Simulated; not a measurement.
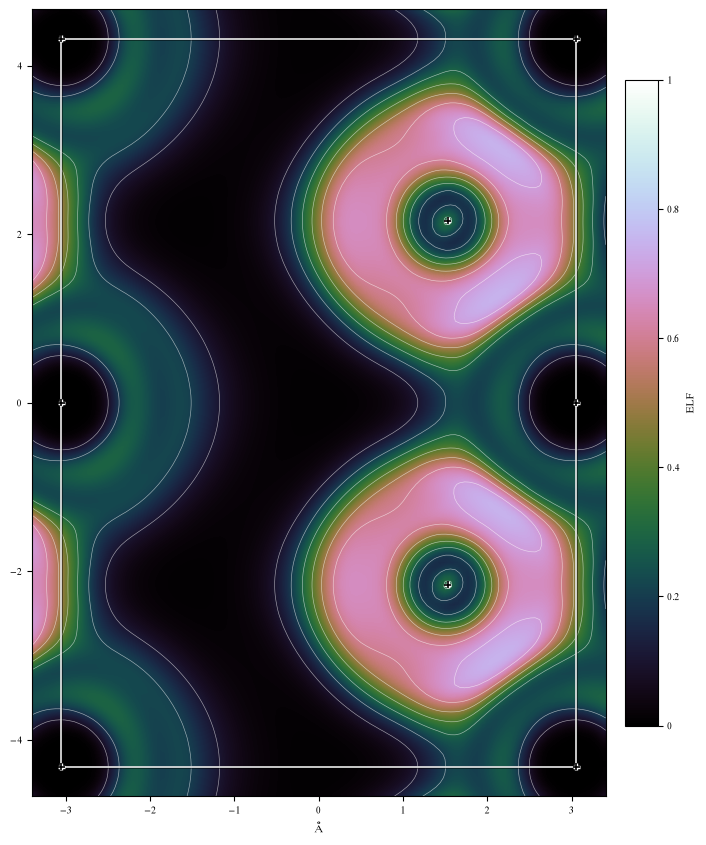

The ELF on a plane through atoms (crosses mark nuclei in the plane).

The calculation used an electronic-structure code, DFT PBE+D3(BJ), scalar-relativistic, plane waves, PAW.

Candidates:
A. In₄As₄N (slab), a = 8.64 Å, b = 8.64 Å, c = 22.41 Å, α = 90.00°, β = 90.00°, γ = 120.00°. Relaxed with some atoms held in place (force components of up to 0.3 eV/Å remain on those).
B. InAs, a = 6.11 Å, b = 6.11 Å, c = 6.11 Å, α = 90.00°, β = 90.00°, γ = 90.00°. Space group F-43m.
C. Ti, a = 4.04 Å, b = 4.04 Å, c = 4.04 Å, α = 90.00°, β = 90.00°, γ = 90.00°. Space group Fm-3m; computed without spin polarisation.

Q: Which candidate gave the map?

A: Candidate B: InAs on the (110) plane of the conventional cell, which holds In and As. In–As (2.65 Å): the ELF peaks at about 0.75 between the atoms.

Timing: 3 timed runs behind this needed 2.9 s to 7.2 min of wall time each, on 4 to 8 threads of Intel Xeon 6975P-C (Granite Rapids) or Intel Xeon at 2.7 GHz. The hosts were shared, and the program was a development build.
